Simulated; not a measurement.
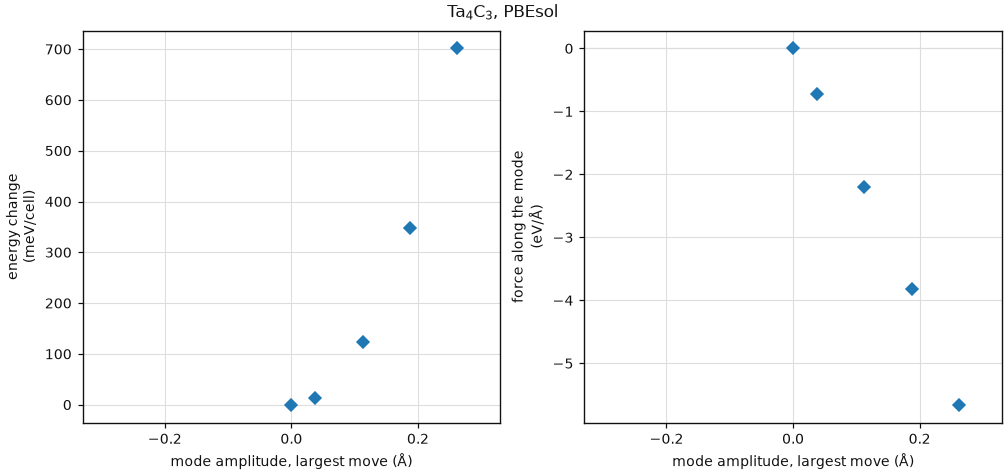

Plotted: energy change and force along the mode against mode amplitude for Ta₄C₃, space group Pm-3m (No. 221).

The given structure:
```yaml
crystal:
  lattice:
    - [4.40260, 0.00000, 0.00000]
    - [0.00000, 4.40260, 0.00000]
    - [0.00000, 0.00000, 4.40260]
  atoms:
    - { symbol: Ta, position: [0.00000, 0.50000, 0.50000] }
    - { symbol: Ta, position: [0.50000, 0.00000, 0.50000] }
    - { symbol: Ta, position: [0.50000, 0.50000, 0.00000] }
    - { symbol: Ta, position: [0.00000, 0.00000, 0.00000] }
    - { symbol: C, position: [0.50000, 0.00000, 0.00000] }
    - { symbol: C, position: [0.00000, 0.50000, 0.00000] }
    - { symbol: C, position: [0.00000, 0.00000, 0.50000] }
```

Displacement pattern for amplitude 1 (x, y, z for each atom, in the order of the cell):
```csv
atom,x,y,z
Ta1,-0.01,0.00,0.00
Ta2,0.00,0.00,0.00
Ta3,0.00,0.00,0.00
Ta4,-0.03,0.00,0.00
C5,1.00,0.00,0.00
C6,-0.19,0.00,0.00
C7,-0.19,0.00,0.00
```

How it was computed, with an electronic-structure code: a normal mode of the cell frozen into a crystal at growing amplitude, by plane-wave density functional theory with PAW datasets, free energies less that of the undisturbed cell; scalar-relativistic. Level: PBEsol, no spin polarisation.

- wave cutoff: 420 eV
- k mesh: 10×10×10
- occupations: Gaussian
- smearing width: 0.15 eV
- k shift: (0, 0, 0) (mesh steps)
- start: relaxed

The points at mode amplitude −0.225, −0.075, 0.15 and 0.3 follow from computed ones by symmetry.

The points at mode amplitude −0.3000 Å, −0.2250 Å, −0.1500 Å, −0.0750 Å, 0.0750 Å, 0.1500 Å, 0.2250 Å and 0.3000 Å are left out of the plot. What values does the calculation give there?

| mode amplitude, largest move (Å) | energy change (meV/cell) | force along the mode (eV/Å) |
| --- | --- | --- |
| −0.3000 | 932.4 | 6.7 |
| −0.2250 | 507.1 | 4.7 |
| −0.1500 | 219.9 | 3.0 |
| −0.0750 | 54.2 | 1.5 |
| 0.0750 | 54.2 | −1.5 |
| 0.1500 | 219.9 | −3.0 |
| 0.2250 | 507.1 | −4.7 |
| 0.3000 | 932.4 | −6.7 |

Time and hardware: 9 of the runs behind this (PBEsol single point; inputs of 7 atoms) needed 7 to 16 s of wall time each (median 11 s), on 2 threads of Intel Xeon Platinum 8259CL (Skylake/Cascade Lake) or virtual AMD Turin (Zen 5). Launch command: `dft run input.yaml --threads 2 --pin off --max-ram 5120MiB --backend cpu --events-out ev --progress --plain --runs-dir out`. The hosts were shared with other jobs. The program was a development build.
